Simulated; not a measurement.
**Geometry relaxation, with input and output: Ba7Ti8O24 (part 1 of 2)**

The run: geometry relaxation of Ba7Ti8O24 (defect cell, 39 atoms in the cell). Method and program: DFT PBE-D3(BJ), scalar-relativistic, plane waves, PAW, PAW set soft_1, no spin polarisation.

The structure derives from an entry of the Crystallography Open Database. It belongs to a series of runs on one base structure; here: end point A relaxed.

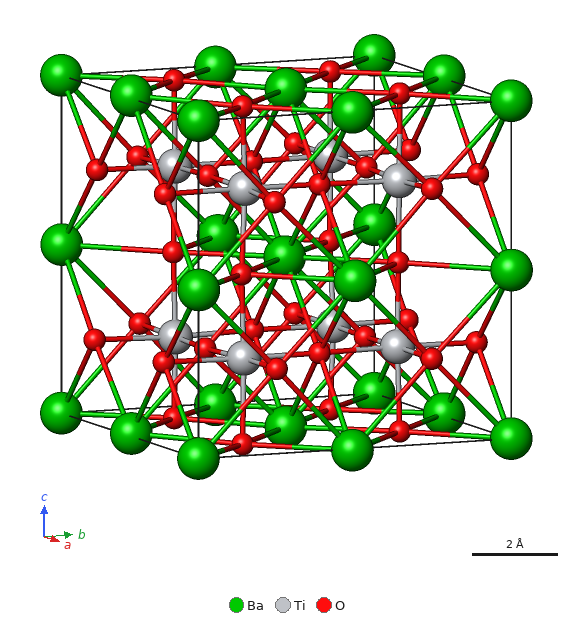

*The starting structure (ball-and-stick view of the cell of the calculation, seen slightly off an axis). An atom can appear more than once, as a periodic image.*

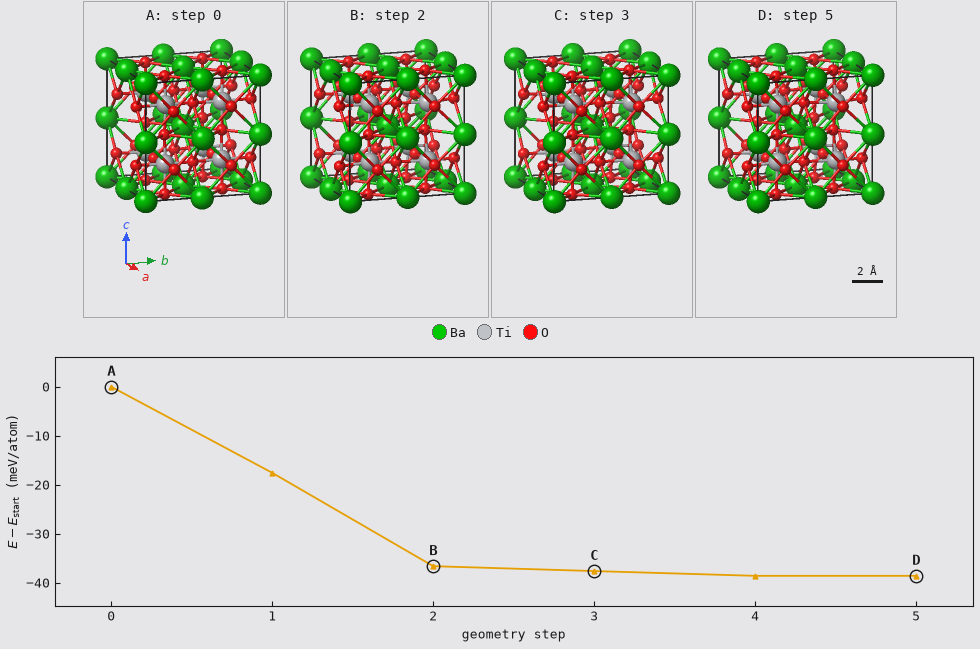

*Frames of the relaxation (ball-and-stick view of the cell of the calculation, seen at an oblique angle) above the curves, on which the letters mark them (the first geometry is step 0 here and step 1 in the log).*

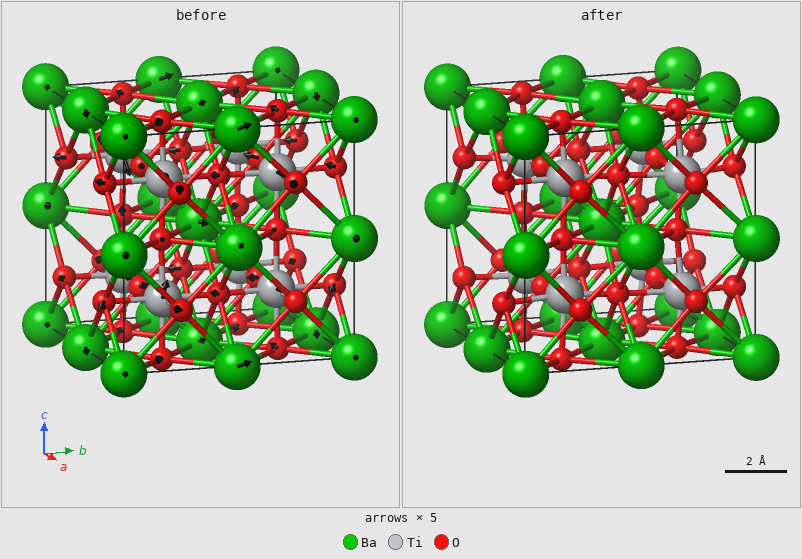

*Before (left) and after (right) the relaxation, at one scale (ball-and-stick view of the cell of the calculation, seen at an oblique angle). The black arrows give the displacements, magnified 5 times.*

Over 5 geometry steps the energy falls by 38.6 meV per atom. Largest force component: 1.9 eV/Å at the start, 0.024 eV/Å at the end. The largest moves, 0.19 Å, are those of Ti31 and Ti36. Largest moves by element: Ti 0.19 Å, O 0.14 Å, Ba 0.11 Å. The lattice vectors keep their values. Among the contacts that change: Ti17–O19 1.969 → 2.233 Å, Ti36–O39 2.010 → 2.234 Å, O29–Ti36 2.057 → 1.834 Å, O25–Ti31 2.055 → 1.844 Å. Among the angles that change: O13–Ti17–O18 179.2° → 167.3°, Ti12–O18–Ti17 176.9° → 165.5°, O10–Ti17–O38 89.5° → 100.6°. (Atoms are counted from 1 in the order of the input.)

These pictures come from the run below.

The input:
```yaml
crystal:
  lattice:
    - [8.07084, 0.0, 0.0]
    - [0.0, 8.07084, 0.0]
    - [0.0, 0.0, 8.07084]
  atoms:
    - { symbol: Ba, position: [-0.0007779, 0.0002215, 0.000244] }
    - { symbol: Ti, position: [0.2513579, 0.2539461, 0.2447972] }
    - { symbol: O, position: [0.2462037, 0.2522148, 0.003949] }
    - { symbol: O, position: [2.98e-05, 0.2499166, 0.2507857] }
    - { symbol: O, position: [0.2486219, -0.0028518, 0.2509402] }
    - { symbol: Ba, position: [-0.0043658, 0.0029687, 0.4985165] }
    - { symbol: Ti, position: [0.2515894, 0.2528782, 0.7503069] }
    - { symbol: O, position: [0.2509732, 0.2477736, 0.496292] }
    - { symbol: O, position: [0.0031203, 0.2418317, 0.7453509] }
    - { symbol: O, position: [0.2460837, 0.0059385, 0.7530348] }
    - { symbol: Ba, position: [0.0007006, 0.4919496, -0.003853] }
    - { symbol: Ti, position: [0.258572, 0.7563792, 0.2503256] }
    - { symbol: O, position: [0.2463937, 0.7514098, 0.0005383] }
    - { symbol: O, position: [-0.0092548, 0.7498342, 0.2504193] }
    - { symbol: O, position: [0.2463751, 0.5040814, 0.250313] }
    - { symbol: Ba, position: [0.0013451, 0.4999269, 0.4971704] }
    - { symbol: Ti, position: [0.2493548, 0.7511984, 0.75179] }
    - { symbol: O, position: [0.2506348, 0.7478456, 0.5003025] }
    - { symbol: O, position: [0.0054676, 0.744396, 0.7555997] }
    - { symbol: O, position: [0.2486491, 0.4996348, 0.7493101] }
    - { symbol: Ba, position: [0.5054032, 0.0020363, 0.0078984] }
    - { symbol: Ti, position: [0.7514324, 0.2536956, 0.2492841] }
    - { symbol: O, position: [0.7575578, 0.2474401, -0.0044099] }
    - { symbol: O, position: [0.4966444, 0.2419644, 0.2441284] }
    - { symbol: O, position: [0.7446658, 0.0009548, 0.2511985] }
    - { symbol: Ti, position: [0.7479433, 0.2589434, 0.7508644] }
    - { symbol: O, position: [0.7525132, 0.2466048, 0.4983602] }
    - { symbol: O, position: [0.498754, 0.2491048, 0.755688] }
    - { symbol: O, position: [0.7494308, 0.0029265, 0.7493825] }
    - { symbol: Ba, position: [0.4985794, 0.4993267, -0.0025083] }
    - { symbol: Ti, position: [0.7481618, 0.7464133, 0.2538896] }
    - { symbol: O, position: [0.7511214, 0.7527178, 0.0030857] }
    - { symbol: O, position: [0.5030619, 0.7500342, 0.2496445] }
    - { symbol: O, position: [0.7532888, 0.4945226, 0.2505293] }
    - { symbol: Ba, position: [0.4974094, 0.4960882, 0.5010314] }
    - { symbol: Ti, position: [0.757843, 0.7481857, 0.7464814] }
    - { symbol: O, position: [0.7507986, 0.7483214, 0.5033583] }
    - { symbol: O, position: [0.4990992, 0.7564347, 0.7505388] }
    - { symbol: O, position: [0.743167, 0.499531, 0.748254] }
basis:
  ecutwfc: 420.0
kpoints:
  mp_grid: { grid: [2, 2, 2] }
hamiltonian:
  xc: pbe
  dispersion: d3bj
  pseudopotentials: { kind: paw, paw: { folder: soft_1 } }
scf:
  occupations: { method: gaussian, width: 0.05 }
  lower_state_search: "off"
relax:
  f_tol: 0.03
  max_steps: 60
  adjacent_minimum: "off"
```

Launch command:
```bash
dft run input.yaml --threads 4 --pin off --max-ram 10240MiB --backend cpu --events-out ev --progress --plain --runs-dir out
```

Output:
```
Engine: dft, x86_64-unknown-linux-gnu
Pseudopotentials: kind: paw
Pseudopotential: Ba, paw, valence charge 10, recommended cutoff 420 eV (normal), [file]
Pseudopotential: Ti, paw, valence charge 12, recommended cutoff 420 eV (normal), [file]
Pseudopotential: O, paw, valence charge 6, recommended cutoff 420 eV (normal), [file]
Functional definition: PBE
  parameter kappa = 0.804
  parameter beta = 0.06672455060314922
  exchange = pbe_x(kappa = kappa, mu = beta*pi^2/3)
  correlation = pbe_c(beta = beta)
Crystal: 39 atoms, lattice volume = 525.722 Å³
Basis set: ecut = 420 eV, 10251 PW (Γ), exchange–correlation on 108×108×108 points (8 copies of the dense FFT grid, shifted against one another)
Bands: 194, of which v1, the nominal top of the filled ones, is band 155 counted from 1 (154 counted from 0)
Symmetry: 1 space group operations
Space group: P1 (ITA 1), of the structure as read, at distance tolerance 8.1e-5 Å
k-points: 8
Non-local potential: Ba, projectors of the file, l = 0: 3, l = 1: 2, l = 2: 2, l = 3: 2
Non-local potential: Ti, projectors of the file, l = 0: 3, l = 1: 2, l = 2: 3, l = 3: 1
Non-local potential: O, projectors of the file, l = 0: 2, l = 1: 2, l = 2: 1
PAW form: soft (Blöchl's): semilocal exchange-correlation on the pseudo side does not see the compensation charge
PAW one-centre angular grid: Ba, 194 points (default); XC on 64 Gauss nodes
PAW one-centre angular grid: Ti, 590 points (default); XC on 64 Gauss nodes
PAW one-centre angular grid: O, 110 points (default); XC on 64 Gauss nodes
Initial density: superposition of atomic densities (chi_scale 0.1, normalization cell, long waves kept (reshape's long-wave potential 0.26 eV rms))
Initial wavefunctions: pseudopotential atomic-orbital guess
Functional: x = pbe(κ = 0.804, μ = 0.2195149727645171), c = pbe(β = 0.06672455060314922)
SCF iter   1: F=—  HF=-75334.324429 eV  |F-HF|=—  |Δ(HF+E_count)|=         —  Δρ=5.96e-2  dr2=3.38e1  ethr=3.10e-3  ⟨swp⟩=6.4  Hψ=5999  notcnv=0  defer=48
preconditioner: auto → LDOS  [metal: Δε(μ)=0.008 eV  Ē_g=10.947 eV  σ=0.050 eV  W_gap=0.09  n_scr=146 (ndim 8)  ℏωp=24.7 eV  f_vac=0.014  D(μ)=14.64/eV (n_scr^D=92)  β→1.0]
SCF iter   2: F=—  HF=-75333.762130 eV  |F-HF|=—  |Δ(HF+E_count)|=   5.62e-1  Δρ=7.49e-2  dr2=4.92e1  ethr=3.10e-3  ⟨swp⟩=4.0  Hψ=3222  notcnv=0  defer=253
SCF iter   3: F=—  HF=-75329.900649 eV  |F-HF|=—  |Δ(HF+E_count)|=    3.86e0  Δρ=4.45e-2  dr2=1.23e1  ethr=3.10e-3  ⟨swp⟩=3.6  Hψ=4017  notcnv=0  defer=234
SCF iter   4: F=—  HF=-75328.030547 eV  |F-HF|=—  |Δ(HF+E_count)|=    1.87e0  Δρ=1.32e-2  dr2=1.21e0  ethr=3.10e-3  ⟨swp⟩=2.5  Hψ=2522  notcnv=0  defer=259
SCF iter   5: F=—  HF=-75328.092300 eV  |F-HF|=—  |Δ(HF+E_count)|=   6.18e-2  Δρ=1.17e-2  dr2=1.10e0  ethr=3.90e-4  ⟨swp⟩=3.8  Hψ=3154  notcnv=0  defer=227
SCF iter   6: F=—  HF=-75327.966819 eV  |F-HF|=—  |Δ(HF+E_count)|=   1.25e-1  Δρ=5.29e-3  dr2=1.99e-1  ethr=3.55e-4  ⟨swp⟩=4.4  Hψ=3421  notcnv=0  defer=230
SCF iter   7: F=—  HF=-75327.967439 eV  |F-HF|=—  |Δ(HF+E_count)|=   6.20e-4  Δρ=3.74e-3  dr2=1.11e-1  ethr=6.43e-5  ⟨swp⟩=3.6  Hψ=2687  notcnv=0  defer=235
SCF iter   8: F=—  HF=-75327.956816 eV  |F-HF|=—  |Δ(HF+E_count)|=   1.06e-2  Δρ=2.04e-3  dr2=2.92e-2  ethr=3.57e-5  ⟨swp⟩=3.4  Hψ=2223  notcnv=0  defer=227
SCF iter   9: F=—  HF=-75327.955856 eV  |F-HF|=—  |Δ(HF+E_count)|=   9.59e-4  Δρ=1.60e-3  dr2=1.84e-2  ethr=9.41e-6  ⟨swp⟩=2.1  Hψ=1931  notcnv=0  defer=227
SCF iter  10: F=—  HF=-75327.951437 eV  |F-HF|=—  |Δ(HF+E_count)|=   4.42e-3  Δρ=8.84e-4  dr2=5.85e-3  ethr=5.93e-6  ⟨swp⟩=2.0  Hψ=1627  notcnv=0  defer=226
SCF iter  11: F=—  HF=-75327.951040 eV  |F-HF|=—  |Δ(HF+E_count)|=   3.97e-4  Δρ=6.15e-4  dr2=2.75e-3  ethr=1.89e-6  ⟨swp⟩=2.0  Hψ=1890  notcnv=0  defer=226
SCF iter  12: F=—  HF=-75327.950923 eV  |F-HF|=—  |Δ(HF+E_count)|=   1.17e-4  Δρ=4.03e-4  dr2=1.14e-3  ethr=8.88e-7  ⟨swp⟩=1.9  Hψ=1516  notcnv=0  defer=226
SCF iter  13: F=—  HF=-75327.950889 eV  |F-HF|=—  |Δ(HF+E_count)|=   3.34e-5  Δρ=2.78e-4  dr2=5.90e-4  ethr=3.69e-7  ⟨swp⟩=2.0  Hψ=1825  notcnv=0  defer=226
SCF iter  14: F=—  HF=-75327.950856 eV  |F-HF|=—  |Δ(HF+E_count)|=   3.36e-5  Δρ=1.90e-4  dr2=3.02e-4  ethr=1.90e-7  ⟨swp⟩=2.0  Hψ=1695  notcnv=0  defer=226
SCF iter  15: F=—  HF=-75327.950849 eV  |F-HF|=—  |Δ(HF+E_count)|=   6.25e-6  Δρ=1.43e-4  dr2=1.51e-4  ethr=9.74e-8  ⟨swp⟩=1.9  Hψ=1661  notcnv=0  defer=226
SCF iter  16: F=—  HF=-75327.950842 eV  |F-HF|=—  |Δ(HF+E_count)|=   7.35e-6  Δρ=9.04e-5  dr2=5.64e-5  ethr=4.87e-8  ⟨swp⟩=1.9  Hψ=1588  notcnv=0  defer=226
SCF iter  17: F=—  HF=-75327.950840 eV  |F-HF|=—  |Δ(HF+E_count)|=   2.14e-6  Δρ=6.08e-5  dr2=2.78e-5  ethr=1.82e-8  ⟨swp⟩=1.6  Hψ=1337  notcnv=0  defer=226
SCF iter  18: F=-75327.950827 eV  HF=-75327.950839 eV  |F-HF|=1.24e-5  |Δ(HF+E_count)|=   8.40e-7  Δρ=4.48e-5  dr2=1.48e-5  ethr=7.26e-9  ⟨swp⟩=3.0  Hψ=3982  notcnv=0
SCF 1 converged in 18 iterations: F = -75327.950827 eV  dr2 = 1.48e-5
  greatest PAW one-centre occupation: 0.999 electrons in one spin orbital (limit 2), on the Ti atom at site 35 (counted from 0), in its partial waves of l = 0
relax step   1: F+E_penalty+E_count = -75327.95082663 eV  Δ(F+E_penalty+E_count) = +0.000e0 eV  max|allowed force component| = 1.935e0 eV/Å  Δτ_max = 0.0000 Å  (18 SCF iters, dr2 threshold 2.25e-5 eV, accepted)
Initial density: handed on by an earlier stage of this run
Initial wavefunctions: those handed on with the density
iter 1 solved again at ethr=1.75e-3 eV; its pass at ethr=3.10e-3 eV (dr2=5.43e0 eV) is discarded
SCF iter   1: F=—  HF=-75329.269728 eV  |F-HF|=—  |Δ(HF+E_count)|=         —  Δρ=2.18e-2  dr2=5.40e0  ethr=1.75e-3  ⟨swp⟩=1.0  Hψ=4804  notcnv=0  defer=248
preconditioner: auto → LDOS  [metal: Δε(μ)=0.020 eV  Ē_g=11.299 eV  σ=0.050 eV  W_gap=0.22  n_scr=146 (ndim 8)  ℏωp=25.4 eV  f_vac=0.036  D(μ)=13.49/eV (n_scr^D=80)  β→1.0]
SCF iter   2: F=—  HF=-75329.258999 eV  |F-HF|=—  |Δ(HF+E_count)|=   1.07e-2  Δρ=2.57e-2  dr2=4.96e0  ethr=1.74e-3  ⟨swp⟩=4.4  Hψ=3975  notcnv=0  defer=225
SCF iter   3: F=—  HF=-75328.700486 eV  |F-HF|=—  |Δ(HF+E_count)|=   5.59e-1  Δρ=8.89e-3  dr2=5.16e-1  ethr=1.60e-3  ⟨swp⟩=3.9  Hψ=3559  notcnv=0  defer=233
SCF iter   4: F=—  HF=-75328.737110 eV  |F-HF|=—  |Δ(HF+E_count)|=   3.66e-2  Δρ=9.47e-3  dr2=6.23e-1  ethr=1.66e-4  ⟨swp⟩=4.4  Hψ=4122  notcnv=0  defer=230
SCF iter   5: F=—  HF=-75328.650087 eV  |F-HF|=—  |Δ(HF+E_count)|=   8.70e-2  Δρ=3.32e-3  dr2=8.75e-2  ethr=1.66e-4  ⟨swp⟩=4.9  Hψ=3851  notcnv=0  defer=224
SCF iter   6: F=—  HF=-75328.642860 eV  |F-HF|=—  |Δ(HF+E_count)|=   7.23e-3  Δρ=2.42e-3  dr2=5.08e-2  ethr=2.82e-5  ⟨swp⟩=3.0  Hψ=1978  notcnv=0  defer=222
SCF iter   7: F=—  HF=-75328.639016 eV  |F-HF|=—  |Δ(HF+E_count)|=   3.84e-3  Δρ=1.81e-3  dr2=2.30e-2  ethr=1.64e-5  ⟨swp⟩=2.0  Hψ=2013  notcnv=0  defer=224
[...]
relax step   2: F+E_penalty+E_count = -75328.63576486 eV  Δ(F+E_penalty+E_count) = -6.849e-1 eV  max|allowed force component| = 9.331e-1 eV/Å  Δτ_max = 0.1947 Å  (14 SCF iters, dr2 threshold 1.00e-4 eV, accepted)
preconditioner: auto → LDOS  [metal: Δε(μ)=0.046 eV  Ē_g=11.448 eV  σ=0.050 eV  W_gap=0.48  n_scr=146 (ndim 8)  ℏωp=25.4 eV  f_vac=0.033  D(μ)=9.21/eV (n_scr^D=56)  β→1.0]
  greatest PAW one-centre occupation: 0.999 electrons in one spin orbital (limit 2), on the Ti atom at site 25 (counted from 0), in its partial waves of l = 0
relax step   3: F+E_penalty+E_count = -75329.37870938 eV  Δ(F+E_penalty+E_count) = -7.429e-1 eV  max|allowed force component| = 3.114e-1 eV/Å  Δτ_max = 0.2000 Å  (13 SCF iters, dr2 threshold 5.44e-5 eV, accepted)
preconditioner: auto → LDOS  [metal: Δε(μ)=0.001 eV  Ē_g=11.619 eV  σ=0.050 eV  W_gap=0.01  n_scr=146 (ndim 8)  ℏωp=25.4 eV  f_vac=0.033  D(μ)=22.01/eV (n_scr^D=178)  β→1.0]
relax step   4: F+E_penalty+E_count = -75329.41758541 eV  Δ(F+E_penalty+E_count) = -3.888e-2 eV  max|allowed force component| = 2.803e-1 eV/Å  Δτ_max = 0.0351 Å  (11 SCF iters, dr2 threshold 1.08e-5 eV, accepted)
preconditioner: auto → LDOS  [metal: Δε(μ)=0.009 eV  Ē_g=11.626 eV  σ=0.050 eV  W_gap=0.11  n_scr=146 (ndim 8)  ℏωp=25.4 eV  f_vac=0.033  D(μ)=22.80/eV (n_scr^D=178)  β→1.0]
relax step   5: F+E_penalty+E_count = -75329.45545636 eV  Δ(F+E_penalty+E_count) = -3.787e-2 eV  max|allowed force component| = 2.489e-2 eV/Å  Δτ_max = 0.0590 Å  (12 SCF iters, dr2 threshold 8.75e-6 eV, accepted)
preconditioner: auto → LDOS  [insulator: Δε(μ)=0.063 eV  Ē_g=11.632 eV  σ=0.050 eV  W_gap=0.52  n_scr=146 (ndim 8)  ℏωp=25.4 eV  f_vac=0.033  D(μ)=25.65/eV (n_scr^D=250)  ε∞_Penn≈5.8  β→1.0]
relax step   6: F+E_penalty+E_count = -75329.45545850 eV  Δ(F+E_penalty+E_count) = -2.139e-6 eV  max|allowed force component| = 2.436e-2 eV/Å  Δτ_max = 0.0000 Å  (8 SCF iters, accepted)
Free energy (F): -75329.455459 eV
Harris-Foulkes:  -75329.455459 eV  (|F-HF|=2.64e-8)
Internal energy: -75329.423391 eV  (E = F + TS)
E sigma→0 (E₀):  -75329.439425 eV
Entropy (-TS):   -0.032067 eV (-0.822 meV/atom)
Fermi energy:    8.786739 eV
--- Per-component energies (eV) ---
  E_band       = -1542.556199
  E_kinetic    = 7393.099454
  E_local      = -18885.669967  (includes V_loc(G=0)·N_el)
  E_nonlocal   = 2367.782243
  E_hartree    = 7271.839707
  E_xc         = -4053.577891
  E_vxc        = -4277.604383  (∫ρ·V_xc dr)
  E_paw        = -48583.504463  (= ΣΔE_a)
  E_vpaw       = -2683.864116  (= ΣTr[D̂ρ^β])
  E_aug_tail   = 0.017440  (compensation charges beyond the density's cutoff)
  E_ewald      = -20830.086866
  E_disp       = -9.323049  (pairwise vdW)
  E_smearing   = -0.032067  (= −TS)
  E_closure    = 0.000000  (closes the sum)
  Σ components = -75329.455459   (vs F -75329.455459, Δ=0.00e0)
--- Forces (eV/Å), atoms counted from 1 ---
  atom   1  Ba    -0.01155253    -0.00220781     0.00507754
  atom   2  Ti     0.01073093    -0.00272350     0.02317206
  atom   3  O      0.00214801    -0.00768802    -0.00144809
  atom   4  O      0.00579394    -0.00125826    -0.00735943
  atom   5  O      0.00646360     0.00557393     0.00183363
  atom   6  Ba    -0.00112620     0.00093906    -0.00948907
  atom   7  Ti    -0.02394093     0.02435965    -0.00297815
  atom   8  O     -0.00336802     0.01024399    -0.00111745
  atom   9  O     -0.01508903    -0.00112772     0.00371388
  atom  10  O      0.00287316    -0.00159274     0.00690743
  atom  11  Ba    -0.00814038    -0.00274655    -0.00202689
  atom  12  Ti     0.01237971    -0.00267958     0.00054364
  atom  13  O     -0.00216103    -0.00218226    -0.01685859
  atom  14  O     -0.01160241     0.00115775    -0.00705988
  atom  15  O      0.00040618    -0.00368468    -0.00357775
  atom  16  Ba    -0.00275402    -0.00120829     0.00468017
  atom  17  Ti     0.00301539    -0.00655811    -0.00539772
  atom  18  O      0.00366450     0.00438112     0.00925256
  atom  19  O      0.01946859    -0.00506911     0.00182832
  atom  20  O     -0.00006345     0.01761381     0.00047190
  atom  21  Ba     0.00120818     0.00246236     0.00449277
  atom  22  Ti     0.00164074    -0.01014614    -0.01206191
  atom  23  O      0.00003194     0.00271661     0.00345198
[...]
  atom  24  O     -0.00517967    -0.00023506     0.00711611
  atom  25  O     -0.00752298    -0.00818314     0.00368858
  atom  26  Ti     0.01874579     0.01706928    -0.00039035
  atom  27  O     -0.00851467    -0.00510182    -0.01252879
  atom  28  O      0.00440875    -0.01175056    -0.00457542
  atom  29  O     -0.00435839     0.00281467    -0.00741218
  atom  30  Ba     0.00091865    -0.00882904    -0.00636198
  atom  31  Ti     0.00214357     0.00595073     0.01920240
  atom  32  O      0.00066965     0.00122661     0.00528858
  atom  33  O     -0.00915461     0.00459089    -0.00084177
  atom  34  O      0.00019441     0.00753633    -0.00559116
  atom  35  Ba     0.00943590    -0.00168846    -0.00163466
  atom  36  Ti     0.01084527    -0.02420264     0.01076733
  atom  37  O      0.00087885     0.00552418    -0.00327221
  atom  38  O     -0.00713540     0.00358876     0.00088022
  atom  39  O      0.00358832    -0.00690571    -0.00043201
  max |Σ_I F_I| component: 4.64e-5 eV/Å
```

Run time: a run of the PBE-D3(BJ) relaxation behind this (39 atoms in its input) took 1.8 min (wall time) on 4 threads of Arm Neoverse V2, with a peak memory of 2.5 GiB. The host was shared, and the program was a development build.
